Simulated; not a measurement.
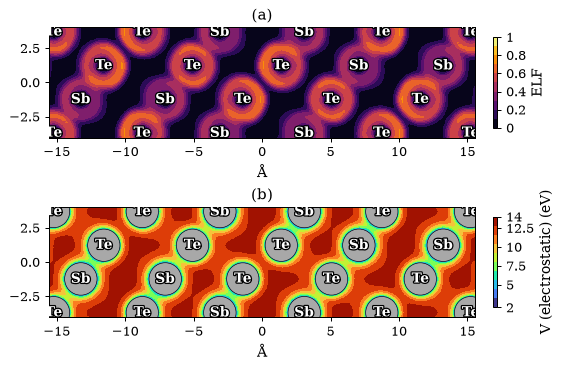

Sb₂Te₃. (a) electron localisation function; (b) electrostatic potential (local pseudopotential plus Hartree) felt by an electron on the (110) plane of the conventional cell. Grey discs cover the atomic cores in the potential map.

Space group R-3m.

Computed with an electronic-structure code, the program Kohn-Sham DFT of a periodic cell, PBEsol, spin-orbit coupling, built-in PAW.

Core electrons are frozen (PAW), and the valence fields are smoothed inside the atomic spheres.

```yaml
crystal:
  lattice:
    - [4.26400, 0.00000, 0.00000]
    - [-2.13200, 3.69273, 0.00000]
    - [0.00000, 0.00000, 30.45800]
  atoms:
    - { symbol: Te, position: [0.00000, 0.00000, 0.00000] }
    - { symbol: Te, position: [0.66667, 0.33333, 0.33333] }
    - { symbol: Te, position: [0.33333, 0.66667, 0.66667] }
    - { symbol: Te, position: [0.00000, 0.00000, 0.21280] }
    - { symbol: Te, position: [0.66667, 0.33333, 0.54613] }
    - { symbol: Te, position: [0.33333, 0.66667, 0.87947] }
    - { symbol: Te, position: [0.66667, 0.33333, 0.12053] }
    - { symbol: Te, position: [0.33333, 0.66667, 0.45387] }
    - { symbol: Te, position: [0.00000, 0.00000, 0.78720] }
    - { symbol: Sb, position: [0.33333, 0.66667, 0.26787] }
    - { symbol: Sb, position: [0.00000, 0.00000, 0.60120] }
    - { symbol: Sb, position: [0.66667, 0.33333, 0.93453] }
    - { symbol: Sb, position: [0.33333, 0.66667, 0.06547] }
    - { symbol: Sb, position: [0.00000, 0.00000, 0.39880] }
    - { symbol: Sb, position: [0.66667, 0.33333, 0.73213] }
```

Read the bonding off the picture.

- Atoms in the plane: Te and Sb.
- Sb–Te (2.98 Å): the ELF peaks at about 0.65 in the valence shell of Te, 1.3 Å from its nucleus, and is about 0.60 at the midpoint.
- Sb–Te (3.17 Å): the ELF peaks at about 0.60 in the valence shell of Te, 1.3 Å from its nucleus, and is about 0.45 at the midpoint.
- Outside the cores the potential energy rises away from the atoms and is highest about 2.8 Å from the nearest atoms; its zero is arbitrary.

Run time: the PBEsol single point with spin-orbit coupling behind this (5 atoms in its input) took 1.7 min (wall time) on 2 threads of Arm Neoverse V1, with a peak memory of 1.4 GiB. Launch command: `dft run input.yaml --threads 2 --pin off --max-ram 5120MiB --backend cpu --events-out ev --progress --plain --runs-dir out`. The host was shared with other jobs. The program was a development build.
